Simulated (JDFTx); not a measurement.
**TiS₂: band-structure run**

TiS₂ (P-3m1, 3 atoms in the cell), computed with Kohn-Sham DFT of a periodic cell, PBEsol, PseudoDojo-SR-PBEsol-0.4.1-standard, no spin polarisation (JDFTx 1.7.0 (patched build)).

The structure derives from an entry of the Crystallography Open Database.

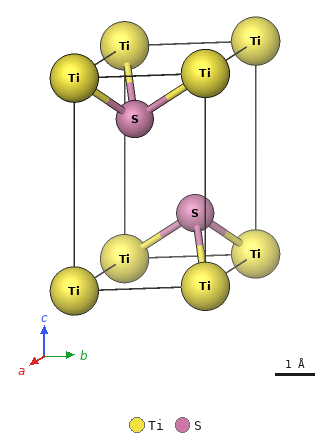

Figure 1. The structure as given in the input (ball-and-stick view of the cell of the calculation, seen slightly off an axis). An atom can appear more than once, as a periodic image.

Input:
```
lattice \
    3.4120000000    -1.7060000000     0.0000000000 \
    0.0000000000     2.9548786777     0.0000000000 \
    0.0000000000     0.0000000000     5.6950000000
latt-scale 1.889726124626 1.889726124626 1.889726124626
coords-type Lattice
ion Ti     0.0000000000     0.0000000000     0.0000000000 1
ion S      0.6666666667     0.3333333333     0.7500000000 1
ion S      0.3333333333     0.6666666667     0.2500000000 1

ion-species pseudo/Ti.upf
ion-species pseudo/S.upf
elec-cutoff 42 336
elec-ex-corr gga-PBEsol
elec-smearing Fermi 0.0018374661
elec-n-bands 18
electronic-minimize nIterations 30 energyDiffThreshold 1e-06
davidson-band-ratio 1.3
forces-output-coords Cartesian
include path.kpoints
symmetries none
fix-electron-density run.$VAR

dump-name bands.$VAR
dump End Ecomponents EigStats BandEigs Kpoints Forces
```

File path.kpoints:
```
kpoint +0.0000000000 +0.0000000000 +0.0000000000 0.020000000000
kpoint +0.0833333333 +0.0000000000 +0.0000000000 0.020000000000
kpoint +0.1666666667 +0.0000000000 +0.0000000000 0.020000000000
kpoint +0.2500000000 +0.0000000000 +0.0000000000 0.020000000000
kpoint +0.3333333333 +0.0000000000 +0.0000000000 0.020000000000
kpoint +0.4166666667 +0.0000000000 +0.0000000000 0.020000000000
kpoint +0.5000000000 +0.0000000000 +0.0000000000 0.020000000000
kpoint +0.4444444444 +0.1111111111 +0.0000000000 0.020000000000
kpoint +0.3888888889 +0.2222222222 +0.0000000000 0.020000000000
kpoint +0.3333333333 +0.3333333333 +0.0000000000 0.020000000000
kpoint +0.2916666667 +0.2916666667 +0.0000000000 0.020000000000
kpoint +0.2500000000 +0.2500000000 +0.0000000000 0.020000000000
kpoint +0.2083333333 +0.2083333333 +0.0000000000 0.020000000000
kpoint +0.1666666667 +0.1666666667 +0.0000000000 0.020000000000
kpoint +0.1250000000 +0.1250000000 +0.0000000000 0.020000000000
kpoint +0.0833333333 +0.0833333333 +0.0000000000 0.020000000000
kpoint +0.0416666667 +0.0416666667 +0.0000000000 0.020000000000
kpoint +0.0000000000 +0.0000000000 +0.0000000000 0.020000000000
kpoint +0.0000000000 +0.0000000000 +0.1666666667 0.020000000000
kpoint +0.0000000000 +0.0000000000 +0.3333333333 0.020000000000
kpoint +0.0000000000 +0.0000000000 +0.5000000000 0.020000000000
kpoint +0.0714285714 +0.0000000000 +0.5000000000 0.020000000000
kpoint +0.1428571429 +0.0000000000 +0.5000000000 0.020000000000
kpoint +0.2142857143 +0.0000000000 +0.5000000000 0.020000000000
kpoint +0.2857142857 +0.0000000000 +0.5000000000 0.020000000000
kpoint +0.3571428571 +0.0000000000 +0.5000000000 0.020000000000
kpoint +0.4285714286 +0.0000000000 +0.5000000000 0.020000000000
kpoint +0.5000000000 +0.0000000000 +0.5000000000 0.020000000000
kpoint +0.4583333333 +0.0833333333 +0.5000000000 0.020000000000
kpoint +0.4166666667 +0.1666666667 +0.5000000000 0.020000000000
kpoint +0.3750000000 +0.2500000000 +0.5000000000 0.020000000000
kpoint +0.3333333333 +0.3333333333 +0.5000000000 0.020000000000
kpoint +0.2962962963 +0.2962962963 +0.5000000000 0.020000000000
kpoint +0.2592592593 +0.2592592593 +0.5000000000 0.020000000000
kpoint +0.2222222222 +0.2222222222 +0.5000000000 0.020000000000
kpoint +0.1851851852 +0.1851851852 +0.5000000000 0.020000000000
kpoint +0.1481481481 +0.1481481481 +0.5000000000 0.020000000000
kpoint +0.1111111111 +0.1111111111 +0.5000000000 0.020000000000
kpoint +0.0740740741 +0.0740740741 +0.5000000000 0.020000000000
kpoint +0.0370370370 +0.0370370370 +0.5000000000 0.020000000000
kpoint +0.0000000000 +0.0000000000 +0.5000000000 0.020000000000
kpoint +0.5000000000 +0.0000000000 +0.5000000000 0.020000000000
kpoint +0.5000000000 +0.0000000000 +0.3333333333 0.020000000000
kpoint +0.5000000000 +0.0000000000 +0.1666666667 0.020000000000
kpoint +0.5000000000 +0.0000000000 +0.0000000000 0.020000000000
kpoint +0.3333333333 +0.3333333333 +0.0000000000 0.020000000000
kpoint +0.3333333333 +0.3333333333 +0.1250000000 0.020000000000
kpoint +0.3333333333 +0.3333333333 +0.2500000000 0.020000000000
kpoint +0.3333333333 +0.3333333333 +0.3750000000 0.020000000000
kpoint +0.3333333333 +0.3333333333 +0.5000000000 0.020000000000
```

Run on 1 thread of Arm Neoverse V2, 24 GiB of memory available, shared host.

Launch command:
```bash
jdftx -c 1 -i bands.in -o bands.out
```

The program's output:
```
*************** JDFTx 1.7.0 (patched build) ***************

Input parsed successfully to the following command list (including defaults):
[... the input with its defaults ...]

---------- Initializing the Grid ----------
R =
[      6.44775     -3.22387            0  ]
[            0      5.58391            0  ]
[            0            0       10.762  ]
unit cell volume = 387.471
G =
[   0.974478   0.562615         -0  ]
[          0    1.12523          0  ]
[          0         -0   0.583831  ]
Minimum fftbox size, Smin = [  56  56  92  ]
Chosen fftbox size, S = [  56  56  96  ]

---------- Initializing tighter grid for wavefunction operations ----------
R =
[      6.44775     -3.22387            0  ]
[            0      5.58391            0  ]
[            0            0       10.762  ]
unit cell volume = 387.471
G =
[   0.974478   0.562615         -0  ]
[          0    1.12523          0  ]
[          0         -0   0.583831  ]
Minimum fftbox size, Smin = [  40  40  64  ]
Chosen fftbox size, S = [  40  40  64  ]

---------- Exchange Correlation functional ----------
Initalized PBEsol GGA exchange.
Initalized PBEsol GGA correlation.

---------- Setting up pseudopotentials ----------
Width of ionic core gaussian charges (only for fluid interactions / plotting) set to 0

Reading pseudopotential file 'pseudo/Ti.upf':
  'Ti' pseudopotential, 'PBESOL' functional
  Generated using ONCVPSP code by D. R. Hamann
  12 valence electrons, 4 orbitals, 6 projectors, 1001 radial grid points, with lMax = 2
    3S    l: 0   occupation:  2.0   eigenvalue: -2.295026
    3P    l: 1   occupation:  6.0   eigenvalue: -1.424955
    3D    l: 2   occupation:  2.0   eigenvalue: -0.157121
    4S    l: 0   occupation:  2.0   eigenvalue: -0.164537
  Core radius for overlap checks: 1.61 bohrs.

Reading pseudopotential file 'pseudo/S.upf':
  'S' pseudopotential, 'PBESOL' functional
  Generated using ONCVPSP code by D. R. Hamann
  6 valence electrons, 2 orbitals, 6 projectors, 1001 radial grid points, with lMax = 2
    3S    l: 0   occupation:  2.0   eigenvalue: -0.631879
    3P    l: 1   occupation:  4.0   eigenvalue: -0.256451
  Core radius for overlap checks: 1.58 bohrs.

Initialized 2 species with 3 total atoms.

Folded 50 k-points by 1x1x1 to 50 k-points.

---------- Setting up k-points, bands, fillings ----------
No reducable k-points.
Computing the number of bands and number of electrons
Calculating initial fillings.
nElectrons:  24.000000   nBands: 18   nStates: 50

----- Setting up reduced wavefunction bases (one per k-point) -----
average nbasis = 5039.620 , ideal nbasis = 5037.406

---------- Setting up ewald sum ----------
Optimum gaussian width for ewald sums = 2.421788 bohr.
Real space sum over 1521 unit cells with max indices [  6  6  4  ]
Reciprocal space sum over 2873 terms with max indices [  6  6  8  ]

---------- Allocating electronic variables ----------
Reading n from file 'run.n' ... done
Initializing wave functions:  linear combination of atomic orbitals

----------- Band structure minimization -------------
Minimization will be done independently for each quantum number.

---- Minimization of quantum number:     0  [ +0.0000000 +0.0000000 +0.0000000 ]  0.040000000 ----
BandDavidson: Iter:   0  Eband: -0.053320260460070
BandDavidson: Iter:   1  Eband: -0.058163633182180  dEband: -4.843373e-03
BandDavidson: Iter:   2  Eband: -0.059296873426870  dEband: -1.133240e-03
BandDavidson: Iter:   3  Eband: -0.059862467394174  dEband: -5.655940e-04
[... 837 lines of inner loops ...]
BandDavidson: Iter:   8  Eband: -0.064608827685021  dEband: -2.342851e-06
BandDavidson: Iter:   9  Eband: -0.064609729048764  dEband: -9.013637e-07
BandDavidson: Converged (dEband<1.000000e-06)
	FillingsUpdate:  mu: +0.287182843  nElectrons: 24.000000
WARNING: these k-points are no uniform mesh, so that mu and the fillings of partly filled bands are only those of these points: take mu from the calculation that made the density or potential.

Dumping 'bands.eigStats' ...
	eMin: -1.824387 at state 0 ( [ +0.000000 +0.000000 +0.000000 ] spin 0 )
	HOMO: +0.286180 at state 18 ( [ +0.000000 +0.000000 +0.166667 ] spin 0 )
	mu  : +0.287183
	LUMO: +0.287893 at state 0 ( [ +0.000000 +0.000000 +0.000000 ] spin 0 )
	eMax: +0.591387 at state 36 ( [ +0.148148 +0.148148 +0.500000 ] spin 0 )
	HOMO-LUMO gap: +0.001713
	Optical gap  : +0.003675 at state 0 ( [ +0.000000 +0.000000 +0.000000 ] spin 0 )
Done!
```

Key numbers:

- outcome: converged
- space group (tolerance 0.01 Å): P-3m1 (164)
- electrons treated: 24
- gap on the band path: 0.00 eV
- wall time: 65 s
- peak memory: 0.15 GiB
